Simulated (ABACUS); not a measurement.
## Nb: 7 runs along one coordinate

System: Nb (Im-3m, 1 atom in the cell).
Method: Kohn-Sham DFT of a periodic cell, PBE, spin-orbit coupling, PseudoDojo NC FR 0.4 PBE standard, no spin polarisation (ABACUS 3.10.1).

The 7 runs differ only in the geometry, by an even scaling of the cell at fixed fractional positions. The structure derives from an entry of the Crystallography Open Database.

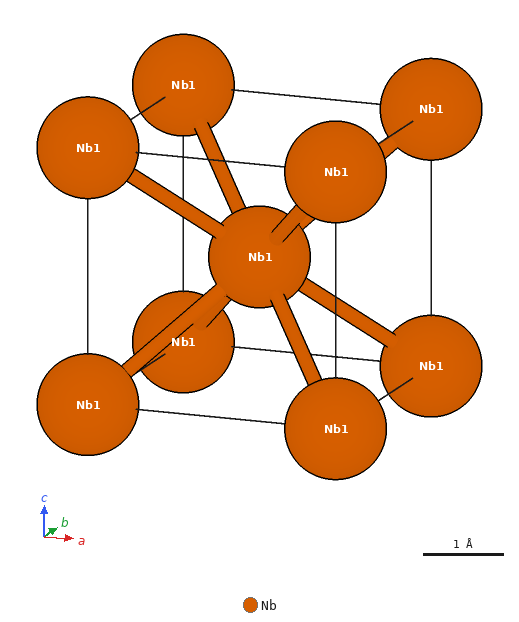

Figure 1. The structure of run 4 (ball-and-stick view of the cell 2 times as large as that of the calculation, set on its symmetry axes, seen slightly off an axis; atoms are numbered from 1 in the order of the input).

**Input file of run 4**
```
INPUT_PARAMETERS
suffix              Nb
calculation         scf
basis_type          lcao
pseudo_dir          ./
orbital_dir         ./
symmetry            0
dft_functional      pbe
ecutwfc             100
pseudo_rcut         10
nspin               4
nbands              22
ks_solver           genelpa
smearing_method     fd
smearing_sigma      0.00367493
scf_thr             1e-07
scf_nmax            100
mixing_type         broyden
mixing_beta         0.4
cal_force           1
cal_stress          1
noncolin            0
lspinorb            1
out_mul             1
```

**File STRU of run 4**
```
ATOMIC_SPECIES
Nb 92.9064 Nb.upf

NUMERICAL_ORBITAL
Nb_confined-atom_7au_3s2p2d1f.orb

LATTICE_CONSTANT
1.8897261246

LATTICE_VECTORS
-1.6639500000 1.6639500000 1.6639500000
1.6639500000 -1.6639500000 1.6639500000
1.6639500000 1.6639500000 -1.6639500000

ATOMIC_POSITIONS
Cartesian

Nb
0.0
1
0.0000000000 0.0000000000 0.0000000000 1 1 1
```

**File KPT of run 4**
```
K_POINTS
0
Gamma
7 7 7 0 0 0
```

Command:
```bash
OMP_NUM_THREADS=1 mpirun -np 4 abacus > log
```

Lattice vectors (Å) and fractional positions of run 4:
```
  -1.663950    1.663950    1.663950
   1.663950   -1.663950    1.663950
   1.663950    1.663950   -1.663950
Nb  0.000000  0.000000  0.000000
```

Run 6 differs from it as follows:
```diff
--1.6639500000 1.6639500000 1.6639500000
-1.6639500000 -1.6639500000 1.6639500000
-1.6639500000 1.6639500000 -1.6639500000
+-1.6858465900 1.6858465900 1.6858465900
+1.6858465900 -1.6858465900 1.6858465900
+1.6858465900 1.6858465900 -1.6858465900
```

**Results, with one run withheld**

```csv
run,volume per atom (Å³),"free energy per atom, from the lowest run given (meV)",pressure (GPa)
1,17.322,24.19,9.02
2,17.691,7.88,5.18
3,18.060,0.02,1.67
4,18.428,0.00,−1.54
5,18.797,6.95,−4.48
6,19.165,?,?
7,19.534,39.90,−9.68
```

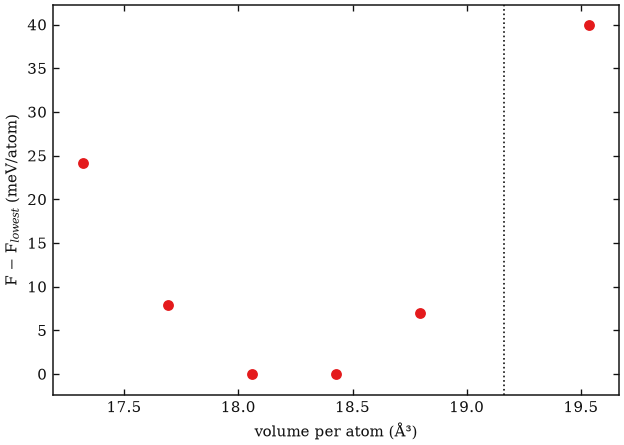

Figure 2. Free energy per atom of the runs given; the dotted line marks run 6.

Estimate the energy of run 6 from the others.

A cubic polynomial in V^(−2/3) (the Birch–Murnaghan form), fitted to the 6 runs given, misses them by at most 0.04 meV per atom. With x = V^(−2/3) − 0.14410 Å⁻², it reads F = −0.88802 − 354.83 x + 9.8091e+05 x² − 2.1268e+06 x³ (meV per atom). At run 6 it gives 20.44 meV per atom, and the run itself gives 20.40. The slope of the fit gives a pressure −dF/dV of −7.19 GPa there, and the run prints −7.19 GPa. The fit has its minimum at 18.247 Å³ per atom, where V d²F/dV² gives 159 GPa: the bulk modulus at this level, since symmetry fixes the shape and the positions.

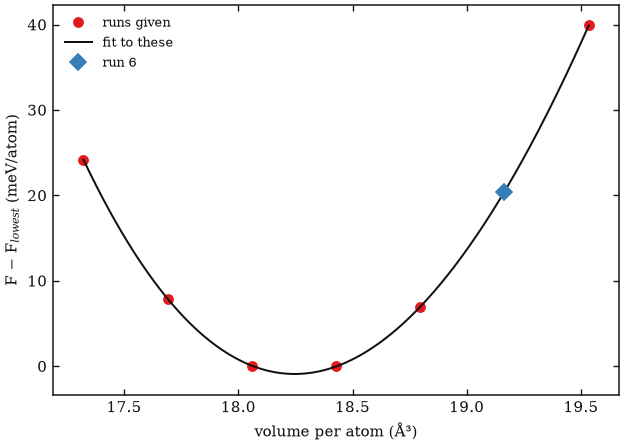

Figure 3. The fit and the withheld run.

**Some lines of the output (run 6)**
```
[...]
 E_Fermi        1.2713612184         17.2977567866
 E_Fermi        1.2419618775         16.8977582329
 E_Fermi        1.2224968806         16.6329233638
 E_Fermi        1.2243263209         16.6578141759
 E_Fermi        1.2228556263         16.6378043489
 E_Fermi        1.2229569263         16.6391826068
 E_Fermi        1.2229566651         16.6391790523
 E_Fermi        1.2229497808         16.6390853870
 E_KS(sigma->0) -124.5575923926      -1694.6929857011
 E_Fermi        1.2229497442         16.6390848885
 final etot is -1694.7047697 eV
 EFERMI = 16.639084888 eV
 TOTAL-PRESSURE: -71.944103 KBAR
 !FINAL_ETOT_IS -1694.7047696710314995 eV
```

Notes: Points of doubt noted for this run: home made orbitals.

Run times: 7 timed runs behind this (PBE equation of state with spin-orbit coupling) took 12 to 16 s of wall time each (median 14 s), on 4 MPI ranks of Intel Xeon Platinum 8488C (Sapphire Rapids). The hosts were shared with other jobs, which can slow a run.
